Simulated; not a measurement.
Consider this structure.

```cif
data_structure
_symmetry_space_group_name_H-M 'P 1'
_symmetry_Int_Tables_number 1
_cell_length_a 5.0387
_cell_length_b 5.0387
_cell_length_c 5.4144
_cell_angle_alpha 90.000
_cell_angle_beta 90.000
_cell_angle_gamma 120.000
_cell_volume 119.05
loop_
_atom_site_label
_atom_site_type_symbol
_atom_site_fract_x
_atom_site_fract_y
_atom_site_fract_z
_atom_site_occupancy
Si1 Si 0.00000 0.50000 0.33333 1
Si2 Si 0.50000 0.50000 0.66667 1
Si3 Si 0.50000 0.00000 0.00000 1
O1 O 0.58738 0.79369 0.83333 1
O2 O 0.79369 0.58738 0.50000 1
O3 O 0.79369 0.20631 0.16667 1
O4 O 0.41262 0.20631 0.83333 1
O5 O 0.20631 0.41262 0.50000 1
O6 O 0.20631 0.79369 0.16667 1
```

**Work out the structure from the coordinates.**

The material is SiO₂. The atoms follow space group P6_422 (No. 181); the Bravais lattice is primitive hexagonal. In the cell are 3 Si, 6 O, which makes 3 formula units. Each Si has four O in a tetrahedral arrangement at 1.60 Å. O is linked to two Si in a bent arrangement at 1.60 Å. The bonds build a three-dimensional framework.

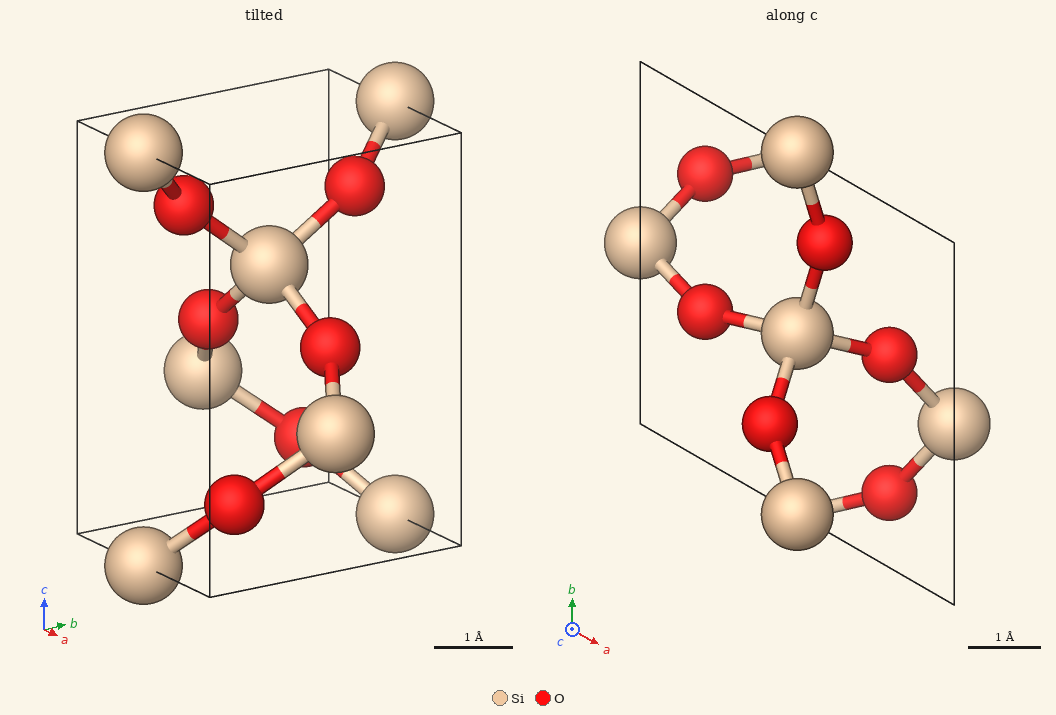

An orthographic ball-and-stick view of the structure, slightly off an axis and along the c axis. Lines trace the edges of the conventional unit cell.

It goes back to a structure listed in the Materials Project. Later steps of the study changed the cell or its atoms. The atoms were relaxed in a fixed cell with DFT LDA, scalar-relativistic, plane waves, PAW.

Timing: the LDA relaxation behind this (9 atoms in its input) took 11 s (wall time) on 2 threads of virtual AMD Turin (Zen 5), with a peak memory of 0.42 GiB. Launch command: `dft run input.yaml --threads 2 --pin off --max-ram 5120MiB --backend cpu --events-out ev --progress --plain --runs-dir out`. The host was shared, and the program was a development build.
